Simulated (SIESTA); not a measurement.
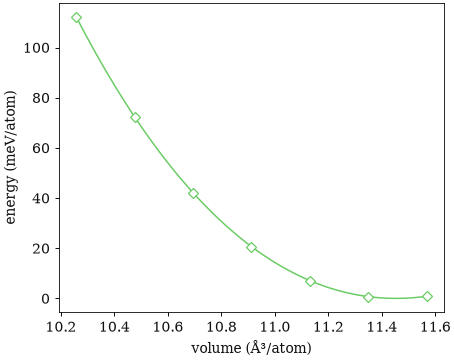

The figure shows the energy against volume for HfO₂, space group P4_2/nmc (No. 137).

Cell as given: a = 3.558 Å, b = 3.558 Å, c = 5.172 Å, α = 90.00°, β = 90.00°, γ = 90.00°; 6 atoms.

How it was computed, with SIESTA 5.4.2: DFT in numerical atomic orbitals with pseudopotentials, no spin polarisation; energies at scaled volumes of the given cell, shape and fractions fixed, counted from the fit's minimum, third-order Birch-Murnaghan fit. Level: PBE.

k mesh 6×6×4; occupations Fermi–Dirac; smearing width 0.05 eV; potentials PseudoDojo 0.4 standard, converted to PSML, two zetas on semicore shells; program settings basis DZ, mesh cutoff 800 Ry.

**Give the fitted equation-of-state parameters.**

A third-order Birch–Murnaghan fit gives V0 = 11.45 Å³/atom, B0 = 239 GPa and B′ = 4.1.

Limits of the calculation: basis without polarisation orbitals; short basis over semicore shells; the atomic fractions, and in a volume scan the shape, are frozen while scaling, which makes layered, chain and framework solids too stiff.

The computed values:

```
volume (Å³/atom)  energy (meV/atom)
           10.26                112
           10.48                 72
           10.69                 42
           10.91                 21
           11.13                  7
           11.35                  1
           11.57                  1
```

Run time: the PBE equation of state behind this (6 atoms in its input) took 4.3 min of wall time on one thread of Intel Xeon 6975P-C (Granite Rapids). The host was shared with other jobs, which can slow a run.
